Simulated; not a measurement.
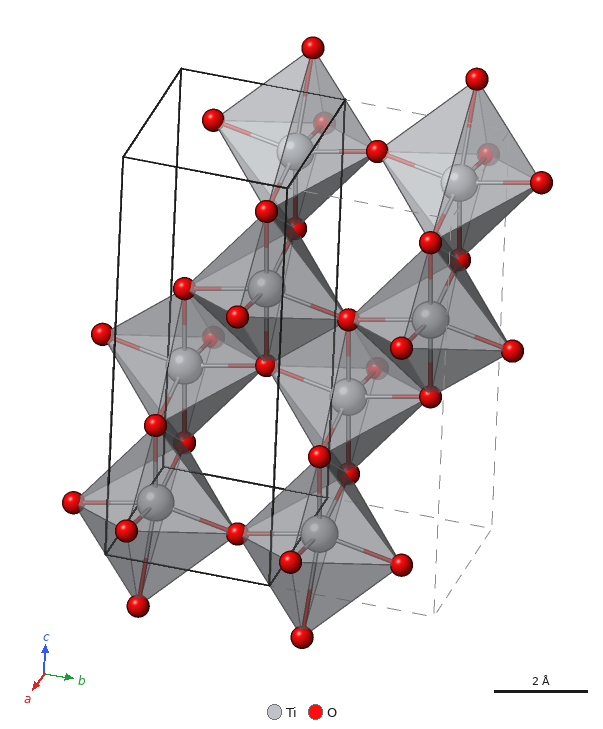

This polyhedral model is shown from a general direction. The conventional unit cell (solid box) is repeated to 1×2×1 cells. Some atoms of the next cells are drawn as well.

- The solid is TiO$_{2}$.
- Space group P2_1/m (No. 11), lattice primitive monoclinic.
- In the cell are 4 Ti, 8 O, which makes 4 formula units.
- Ti is coordinated by six O at about 1.9 to 2.3 Å. The O atoms are each bonded to three Ti at about 1.9 to 2.3 Å. Some metal-metal contacts may not be counted.
- The bonds build a three-dimensional framework.

Provenance: a structure as deposited in the Crystallography Open Database. The cell was then strained or its atoms displaced on purpose. It went into a calculation with the program.

At this level of theory the cell isn't at rest (force components up to 0.9 eV/Å), so its distances can differ from those at equilibrium, the more so the softer the solid.

A run of the PBEsol single point behind this (12 atoms in its input) took 15 s on 2 threads of Intel Xeon Platinum 8259CL (Skylake/Cascade Lake), with a peak memory of 0.65 GiB. The host was shared with other jobs. The program was a development build.
